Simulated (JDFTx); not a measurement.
# A series of single points on SbAs

System: SbAs (R3m, 2 atoms in the cell).
Method: Kohn-Sham DFT of a periodic cell, PBEsol, PseudoDojo-SR-PBEsol-0.4.1-standard, no spin polarisation (JDFTx 1.7.0 (patched build)).

The 7 runs differ only in the geometry, by an even scaling of the cell at fixed fractional positions. The structure derives from a Materials Project entry.

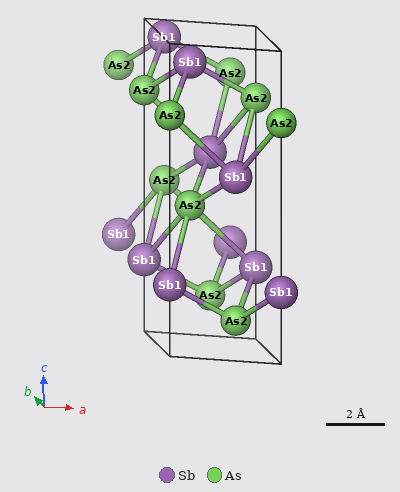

Figure 1. The structure of run 4 (ball-and-stick view of the cell 3 times as large as that of the calculation, set on its symmetry axes, repeated 1 × 2 × 1, seen slightly off an axis; atoms are numbered from 1 in the order of the input). An atom can appear more than once, as a periodic image.

## Input of run 4
```
lattice \
    3.8412729801    -3.8412729801     0.0000000000 \
    2.2177599891     2.2177599891    -4.4355199781 \
    7.0233453433     7.0233453433     7.0233453433
coords-type Lattice
ion Sb     0.7709015900     0.7709015900     0.7709015900 1
ion As     0.2291004100     0.2291004100     0.2291004100 1

ion-species pseudo/Sb.upf
ion-species pseudo/As.upf
elec-cutoff 42 336
elec-ex-corr gga-PBEsol
kpoint-folding 8 8 8
elec-smearing Fermi 0.0018374661
elec-n-bands 22
electronic-SCF nIterations 100 energyDiffThreshold 1e-09
electronic-minimize nIterations 30 energyDiffThreshold 1e-7
forces-output-coords Cartesian

dump-name run.$VAR
dump End Ecomponents EigStats BandEigs Kpoints Forces Stress
```

Command:
```bash
jdftx -c 1 -i SbAs.in -o SbAs.out
```

Run 6 differs from it as follows:
```diff
-    3.8412729801    -3.8412729801     0.0000000000 \
-    2.2177599891     2.2177599891    -4.4355199781 \
-    7.0233453433     7.0233453433     7.0233453433
+    3.8918218424    -3.8918218424     0.0000000000 \
+    2.2469443884     2.2469443884    -4.4938887766 \
+    7.1157683808     7.1157683808     7.1157683808
```

## Results, with one run withheld

| run | volume per atom (Å³) | free energy per atom, from the lowest run given (meV) | pressure (GPa) |
| --- | --- | --- | --- |
| 1 | 25.003 | 6.74 | 2.52 |
| 2 | 25.535 | 0.95 | 0.98 |
| 3 | 26.067 | 0.00 | −0.40 |
| 4 | 26.599 | 3.41 | −1.65 |
| 5 | 27.131 | 10.75 | −2.77 |
| 6 | 27.663 | ? | ? |
| 7 | 28.194 | 35.59 | −4.67 |

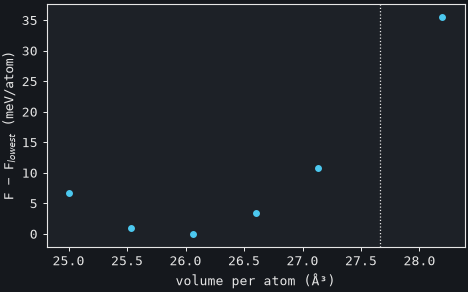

Figure 2. Free energy per atom of the runs given; the dotted line marks run 6.

Fit the runs given and predict run 6.

A cubic polynomial in V^(−2/3) (the Birch–Murnaghan form), fitted to the 6 runs given, misses them by under 0.01 meV per atom. With x = V^(−2/3) − 0.11282 Å⁻², it reads F = 1.5751 − 2547.6 x + 9.1591e+05 x² + 8.3073e+05 x³ (meV per atom). At run 6 it gives 21.60 meV per atom, and the run itself gives 21.59. The slope of the fit gives a pressure −dF/dV of −3.76 GPa there, and the run prints −3.77 GPa. The fit has its minimum at 25.909 Å³ per atom, where V d²F/dV² gives 65.9 GPa. Cell shape and fractional positions are held, so this is the stiffness under even scaling; the relaxed bulk modulus wasn't computed.

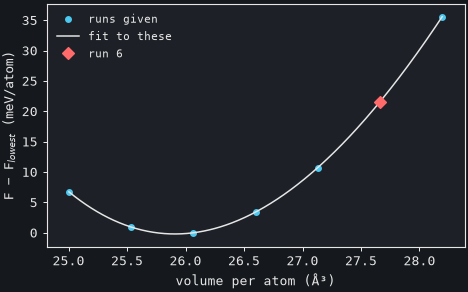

Figure 3. The fit and the withheld run.

## Some lines of the output (run 6)
```
[...]
unit cell volume = 373.352
     Etot =     -176.3094458799997994
        F =     -176.3095010897735335
	HOMO-LUMO gap: +0.007039
	Optical gap  : +0.010114 at state 23 ( [ +0.125000 +0.125000 +0.375000 ] spin 0 )
```

Cost: 7 timed runs behind this (PBEsol equation of state; inputs of 2 atoms) needed 6.7 to 8.2 min of wall time each (median 7.9 min), on one thread of Arm Neoverse V1. The hosts were shared, so the times are rough.
